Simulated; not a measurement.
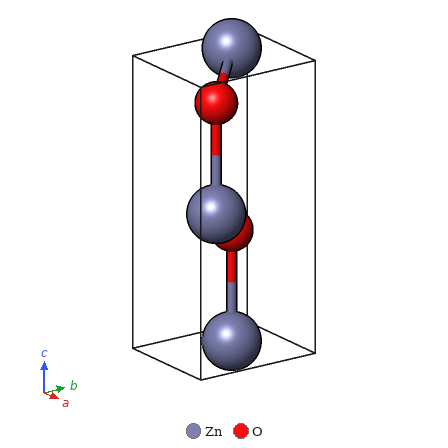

System: vacancy (removed Zn) in ZnO. The picture shows the cell.

Starting cell:
```xyz
4
Lattice="3.2794 0.0000 0.0000 -1.6397 2.8400 0.0000 0.0000 0.0000 5.2932" Properties=species:S:1:pos:R:3 pbc="T T T"
Zn    1.6397    0.9467    2.6498
Zn    0.0000    1.8933    0.0032
O     1.6397    0.9467    4.6564
O     0.0000    1.8933    2.0098
```

Method: charge states of a point defect in a periodic supercell, each relaxed, energies over the elements' standard states with the Fermi level at the host's valence band top, point-charge and potential alignment terms added, no band filling term, levels over that top; plane waves with PAW datasets; energies extrapolated to zero smearing. Level: PBE, allowed.

host atoms in supercell 36; wave cutoff 420 eV; k mesh 2×2×2; occupations Gaussian; smearing width 0.01 eV; k shift (0.5, 0.5, 0.5) (mesh steps); start displacement 0.05 Å; defect kind vacancy; removed element Zn; defect place (0.6667, 0.3333, 0.5006) (fraction of the host cell vector); host gap 0.744 eV; static dielectric xx yy zz (10.55, 10.55, 11.59).

Describe the result: the formation energy of each charge state against the Fermi level.

The stable charge changes at 0.18 eV (0/−1) and 0.59 eV (−1/−2) above the valence band top. Of the charges run, the lowest is 0 at the valence band top, −1 at mid-gap and −2 at the conduction band bottom, 0.74 eV higher. With the Fermi level at mid-gap the formation energy is 5.0 eV against the elements' standard states.

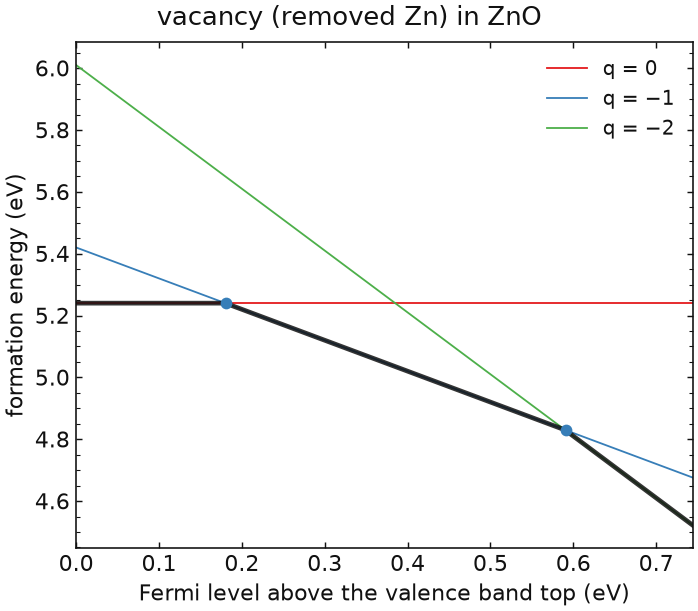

The thick line follows the lowest charge state; the axis spans the host's computed gap.

Limits of the calculation: a crossing between the sampled k points may be missed; charged cell in a neutralising background; coarse k mesh; narrow smearing for a metal; potential alignment in doubt; random start near the defect, other minima possible; small supercell; starting moments lost.

Wall times: PBE single point (36 atoms), 4.3 s on 4 threads of Intel Xeon 6975P-C (Granite Rapids); PBE relaxation (3 runs, 35 atoms), 2.7 to 3.2 min each on 4 threads of Intel Xeon Platinum 8375C (Ice Lake). Launch command: `dft run input.yaml --threads 4 --pin off --max-ram 10240MiB --backend cpu --events-out ev --progress --plain --runs-dir out`. This isn't a like-for-like benchmark. The machines were shared, and the program was a development build.
